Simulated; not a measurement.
The calculation's input:

```
crystal:
  lattice:
    - [0.0, 2.2507757578, 2.2507757578]
    - [2.2507757578, 0.0, 2.2507757578]
    - [2.2507757578, 2.2507757578, 0.0]
  atoms:
    - { symbol: Hf, position: [-0.0159586667, -0.0030620902, 0.0144366739] }
    - { symbol: "N", position: [0.5159586667, 0.5030620902, 0.4855633261] }
basis:
  ecutwfc: 420
kpoints:
  mp_grid: { grid: [14, 14, 14] }
hamiltonian:
  xc: pbesol
scf:
  occupations: { method: gaussian, width: 0.15 }
output:
  forces: true
  stress: true
  eigenvalues: true
  write_density: true
  write_potential: true
  elf: true
  volumetric_format: npy
relax:
  adjacent_minimum: "off"
  f_tol: 0.01
  max_steps: 80
  cell: { stress_tol: 0.1 }
```

Command:

```sh
dft run input.yaml --threads 1 --pin off --max-ram 2560MiB --backend cpu --events-out ev --progress --plain --runs-dir out
```

Below, planes, directions and counts refer to the conventional cell (a = 4.50 Å, b = 4.50 Å, c = 4.50 Å, α = 90.00°, β = 90.00°, γ = 90.00°).

The fields are those of the run's last geometry, not of the input's.

Space group Fm-3m; changed on purpose from its base cell (all N atoms moved 0.1 A in one direction; relaxed back); computed without spin polarisation.

All numbers below come from DFT PBEsol, scalar-relativistic, plane waves, PAW.

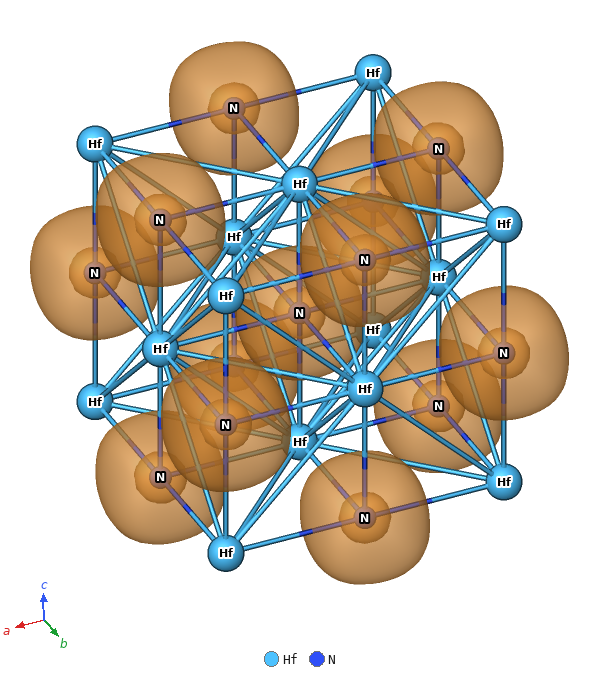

HfN. Isosurface of the electron localisation function at 0.6 (orange), seen at an oblique angle. Core shells and regions of very low density are left out. Sticks mark near contacts.

In a PAW calculation such maps are meaningful between the atoms, not at the nuclei.

### Identify the bonds, lone pairs and shells in this picture.

At this value the surface marks out four regions wrapped around N (the valence shell of each), counted in one cell of 8 atoms. Regions shared between cells count once. Along the contacts the grid gives the following. Hf–N (2.25 Å): the ELF peaks at about 0.80 in the valence shell of N, 0.6 Å from its nucleus, and drops to about 0.15 between the two atoms: no shared electron pair shows on this line. Hf–Hf (3.18 Å): the ELF is about 0.15 at the midpoint; no shared electron pair shows on this line.

The PBEsol cell relaxation behind this (2 atoms in its input) took 8 min on one thread of Arm Neoverse V1, with a peak memory of 0.97 GiB. The host was shared, so the time is rough. The program was a development build.
